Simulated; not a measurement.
System: SiO₂, space group R32 (No. 155), 9 atoms in the primitive cell.

```xyz
9
Lattice="3.9756 2.2953 2.6165 -3.9756 2.2953 2.6165 0.0000 -4.5906 2.6165" Properties=species:S:1:pos:R:3 pbc="T T T"
Si   -0.8574   -1.4851    3.9248
Si   -0.8574    1.4851    3.9248
Si    1.7148    0.0000    3.9248
O    -1.3237    2.2953    2.6165
O     2.6496   -0.0013    2.6165
O    -1.3259   -2.2940    2.6165
O     0.7574    1.3118    3.9248
O     0.7574   -1.3118    3.9248
O    -1.5148    0.0000    3.9248
```

Level of theory: LDA, built-in PAW, no spin polarisation, no spin-orbit coupling, 5×5×5 k mesh, 420 eV cutoff, Fermi-Dirac smearing of 0.05 eV.

Predict the main features of the band structure and density of states. The path is Γ–P–Z–Q–Γ–F–P1–Q1–L–Z.

The bands leave a gap. The gap along this path is 5.54 eV, from the valence-band top between Q and Γ to the conduction-band bottom at Γ; the smallest direct gap, at Γ, is only slightly larger at 5.56 eV. At Γ the top valence band lies only 0.02 eV lower. The top valence band spans 0.8 eV and the lowest conduction band 3.0 eV. The direct gaps are 8.00 eV at F, 9.12 eV at P1 and 8.83 eV at Q. Within the window shown, the tallest peak of the filled states lies 0.9 eV under the valence-band top, at about 10 states per eV and cell.

The PAW data sets were made with another functional. LDA, GGA and most meta-GGA functionals understate gaps. The usual form of SiO2 is α-quartz. In reduced coordinates of the cell that was run, P is (0.442, −0.558, 0.442), Z is (0.5, −0.5, 0.5), Q is (0.383, 0.383, 0.383), F is (0.5, −0.5, 0), P1 is (0.558, −0.442, −0.442), Q1 is (0.617, −0.383, −0.383) and L is (0.5, 0, 0).

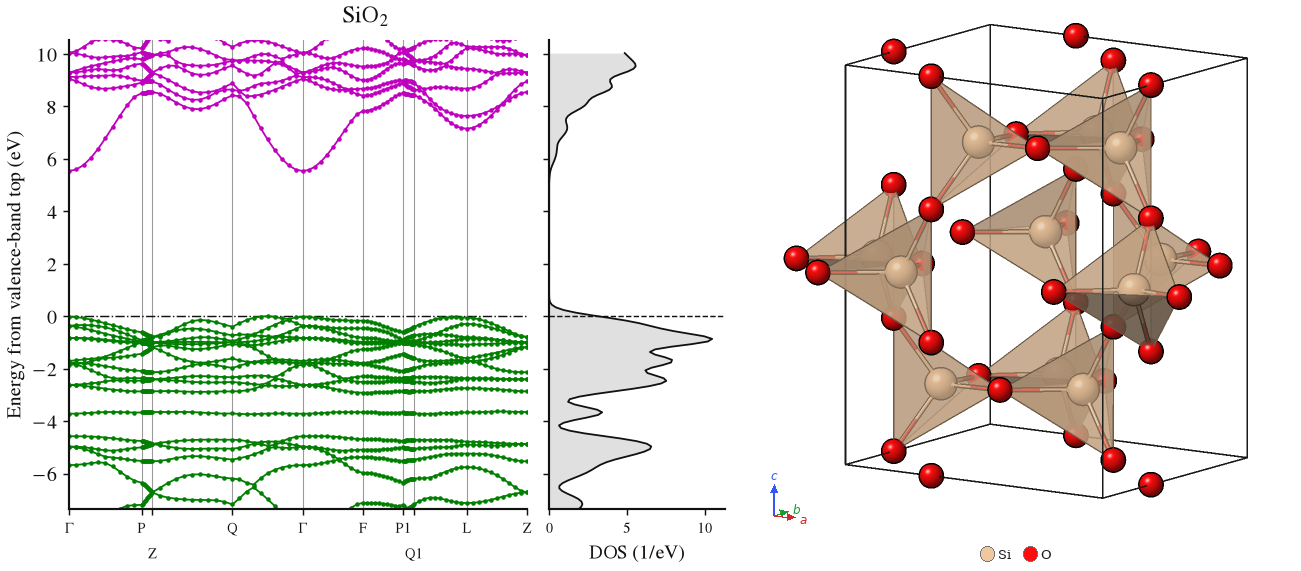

Band structure and density of states, beside the structure. Energies are counted from the top of the valence band. The path runs straight from each named point to the next. The DOS curve is built from the levels of the k mesh with Gaussians 0.55 eV wide, which also blur the band edges; ripples of that width can come from the mesh.

Time and hardware: the LDA band structure behind this (9 atoms in its input) took 19 s on 4 threads of Intel Xeon at 2.7 GHz. Launch command: `dft run input.yaml --threads 4 --pin off --max-ram 11264MiB --backend cpu --events-out ev --progress --plain --runs-dir out`. The host was shared, and the program was a development build.
